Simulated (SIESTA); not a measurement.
System: Ge (space group P4_32_12).

Computed with SIESTA 5.4.2: DFT in numerical atomic orbitals with pseudopotentials, no spin polarisation; energies at scaled volumes of the given cell, shape and fractions fixed, counted from the fit's minimum, third-order Birch-Murnaghan fit. All runs: no spin polarisation.

k mesh 4×4×3; occupations Fermi–Dirac; smearing width 0.05 eV; potentials PseudoDojo 0.4 standard, converted to PSML, two zetas on semicore shells.

What does the calculation give for the pressure against volume, with one curve for each functional? The cases: PBEsol; LDA.

The fitted equilibrium volumes, smallest first, are LDA 20.323, PBEsol 20.923 Å³/atom. The fitted bulk moduli, smallest first, are PBEsol 67.8, LDA 72.3 GPa. For PBEsol, the pressure falls from 6.95 GPa at volume 19.23 Å³/atom to −2.19 GPa at 21.68 Å³/atom, and changes sign near 20.93 Å³/atom. For LDA, the pressure falls from 4.54 GPa at volume 19.23 Å³/atom to −2.97 GPa at 21.27 Å³/atom, and changes sign near 20.33 Å³/atom.

PBEsol:
```
volume (Å³/atom)  pressure (GPa)
           19.23            6.95
           19.64            5.08
           20.05            3.23
           20.45            1.64
           20.86            0.22
           21.27           -1.08
           21.68           -2.19
```

LDA:
```
volume (Å³/atom)  pressure (GPa)
           19.23            4.54
           19.64            2.68
           20.05            1.03
           20.45           -0.46
           20.86           -1.79
           21.27           -2.97
```

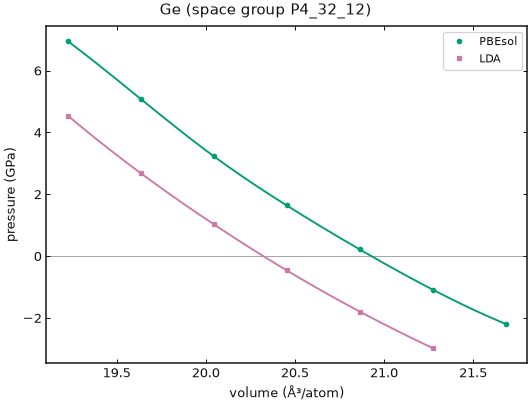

Caveats: mulliken charges of long orbitals; the atomic fractions, and in a volume scan the shape, are frozen while scaling, which makes layered, chain and framework solids too stiff.

Wall time of the runs with 12 atoms in the input: LDA single point (6 runs), 5.8 to 6.4 min each; PBEsol single point (7 runs), 6.9 to 7.7 min each; LDA equation of state, 37 min; PBEsol equation of state, 51 min. They ran on one thread of Arm Neoverse V1 or Arm Neoverse V2. Each time covers all that its run computed. The hosts were shared, so the times are rough.
